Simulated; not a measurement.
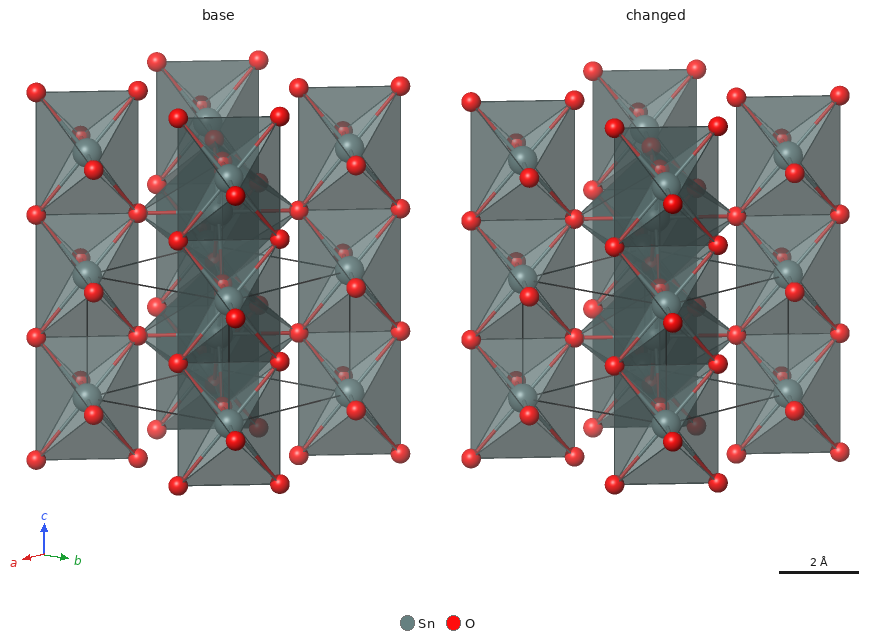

Left: a crystal of SnO2 (set up in P4_2/mnm). Right: the same structure after one change, at the same scale. A polyhedral model of the cell of the calculation, repeated 1 × 1 × 2 with one cell outlined, seen from a free direction.

Computed with DFT PBEsol, scalar-relativistic, plane waves, PAW. Settings: plane-wave cutoff 420 eV; k-point mesh 6 × 6 × 8; occupations gaussian; smearing width 0.02 eV; no spin polarisation.

Q: Which change leads from the left to the right?

A: Uniaxial strain along c, −3.0 %, is applied. The a and b axes and the atoms are relaxed.

Q: How do the computed properties respond?

A: The drawn cell changes as follows: a = b 4.768 → 4.822 Å (+1.1 %), c 3.212 → 3.116 Å (−3.0 %); the volume changes by −0.8 %. The largest moves relative to the cell, 0.008 Å, are those of O atoms. Sn stays in place. Some distances before and after: O–Sn 2.069 → 2.048 to 2.081 Å. The space group stays P4_2/mnm (No. 136). The energy rises by 10.9 meV per atom. Pressure: 0.0 GPa before, 3.2 GPa after. The principal stresses (compression positive) are 9.7 GPa along c and none across it.

Wall times with 6 atoms in the input, where recorded: PBEsol single point, 11 s; PBEsol cell relaxation, 74 s. They ran on one thread of Arm Neoverse N1. The times give a sense of scale, and aren't a controlled comparison. The hosts were shared, so the times are rough. The program was a development build.
